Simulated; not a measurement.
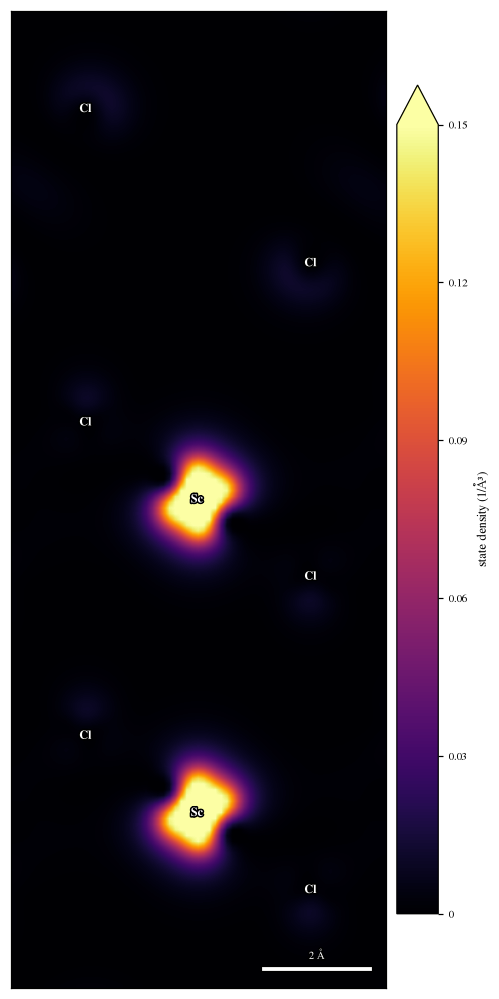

ScCl3. Density of the Kohn–Sham states from +3.1 to +3.7 eV about the valence-band maximum (the bottom of the conduction band), scaled to one electron a cell: a map on the (010) plane of the conventional cell.

Space group R-3; not relaxed (largest force 1.0 eV/Å); the calculation finds a residual pressure of about −3 GPa at this fixed cell.

All numbers below come from an electronic-structure code, DFT PBE, scalar-relativistic, plane waves, PAW.

In a PAW calculation such maps are meaningful between the atoms, not at the nuclei.

Question: What is the character of these states?

Answer: Projected on a minimal set of atomic orbitals (Löwdin), they are Sc 3d (90 %) and Cl 3p (10 %). In space (atomic cells sized by Bader volumes) the density divides as Sc about 65 % and Cl about 35 %. The two measures disagree here: the projection uses a minimal set of atomic orbitals, while the spatial cells share out diffuse density by volume. It nearly vanishes midway along the shortest Cl–Sc contact. Little of the density lies between the atoms' surroundings.

Run time: 27 s on 2 threads of Arm Neoverse N1, on a shared host, peak memory 0.6 GiB.
